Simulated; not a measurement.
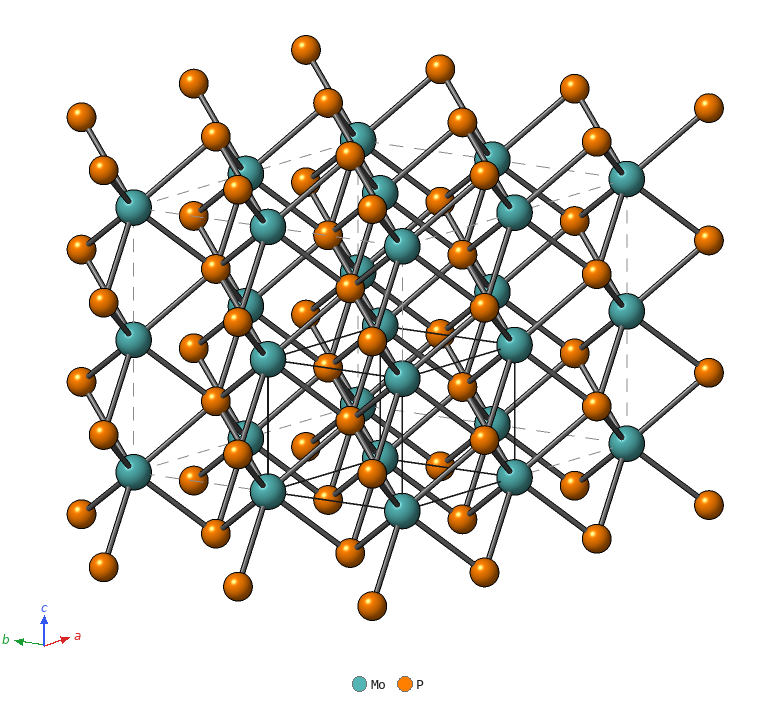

The crystal in a ball-and-stick representation, seen from a general direction. The picture spans 2×2×2 cells, one conventional unit cell being drawn with solid lines. Some neighbours outside the box are added.

MoP, space group P-6m2 (No. 187), a = 3.21 Å, b = 3.21 Å, c = 3.17 Å, α = 90.00°, β = 90.00°, γ = 120.00°.

Method used: unnamed code, DFT PBEsol, scalar-relativistic, plane waves, PAW. It ran with a kinetic-energy cutoff of 420 eV, the zone sampled with 18×18×16 points, Gaussian smearing of 0.1 eV, no spin polarisation.

> How large a gap does the method give, if there is one?

No gap: in this calculation bands cross the Fermi level.

> How far is the cell from zero pressure?

The computed pressure is 0.0 GPa, close to zero.

Origin of the cell: a structure as deposited in the Crystallography Open Database. Earlier steps of the study may have refined or changed the cell and positions. It was the input of a calculation with the program.

Timing: the PBEsol single point behind this (2 atoms in its input) took 9.6 s of wall time on one thread of Arm Neoverse V2, with a peak memory of 0.42 GiB. The host was shared, so the time is rough. The program was a development build.
